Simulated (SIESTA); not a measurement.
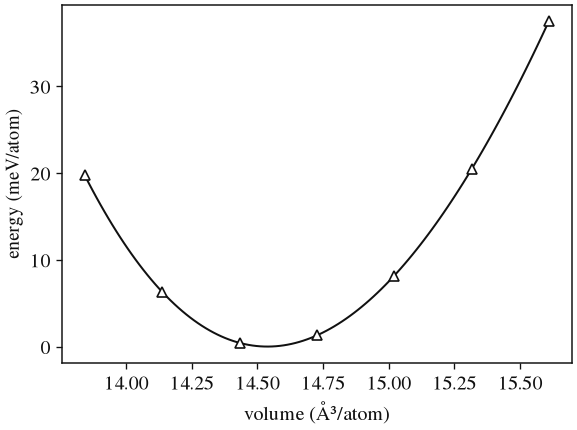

The picture above shows the energy against volume for BaZrO₃, space group Pm-3m (No. 221).

Starting cell:
```xyz
5
Lattice="4.1913 0.0000 0.0000 0.0000 4.1913 0.0000 0.0000 0.0000 4.1913" Properties=species:S:1:pos:R:3 pbc="T T T"
Ba    0.0000    0.0000    0.0000
Zr    2.0957    2.0957    2.0957
O     2.0957    2.0957    0.0000
O     2.0957    0.0000    2.0957
O     0.0000    2.0957    2.0957
```

Computed with SIESTA 5.4.2: DFT in numerical atomic orbitals with pseudopotentials, no spin polarisation; energies at scaled volumes of the given cell, shape and fractions fixed, counted from the fit's minimum, third-order Birch-Murnaghan fit. Level: LDA.

```csv
setting,value
k mesh,4×4×4
occupations,Fermi–Dirac
smearing width,0.05 eV
potentials,"PseudoDojo 0.4 standard, converted to PSML, two zetas on semicore shells"
program settings,"basis DZP, mesh cutoff 800 Ry"
```

This calculation gives: equilibrium volume 14.54 Å³/atom and bulk modulus 173 GPa.

Now the level changes from LDA to PBE. The second calculation uses k mesh 6×6×6. How do these quantities change?

The equilibrium volume rises from 14.54 to 15.38 Å³/atom (+5.8 %) and the bulk modulus falls from 173 to 149 GPa (−14 %). As usual, the local density approximation binds more tightly than this gradient-corrected functional.

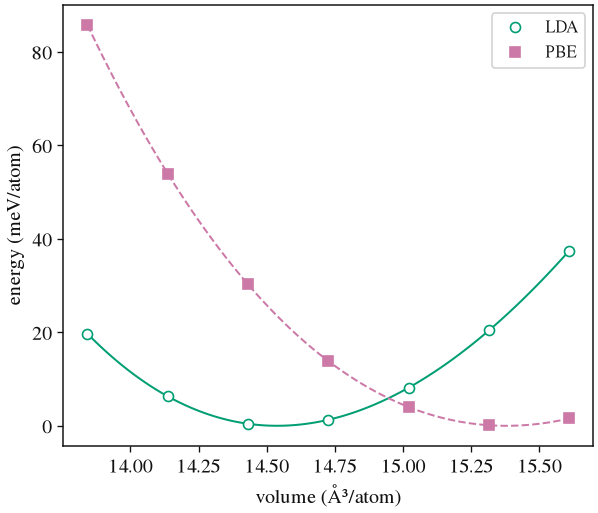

The two results together.

For both, limits of the calculation: mulliken charges mean little with such far-reaching orbitals.

V0 and the bulk modulus come from third-order Birch–Murnaghan fits.

Wall times with 5 atoms in the input: PBE single point (7 runs), 81 s to 1.7 min each; LDA single point (7 runs), 4 to 4.8 min each; PBE equation of state, 10 min; LDA equation of state, 30 min. They ran on one thread of Intel Xeon 6975P-C (Granite Rapids) or Intel Xeon at 2.5 GHz (Skylake/Cascade Lake). This isn't a like-for-like benchmark. The hosts were shared with other jobs.
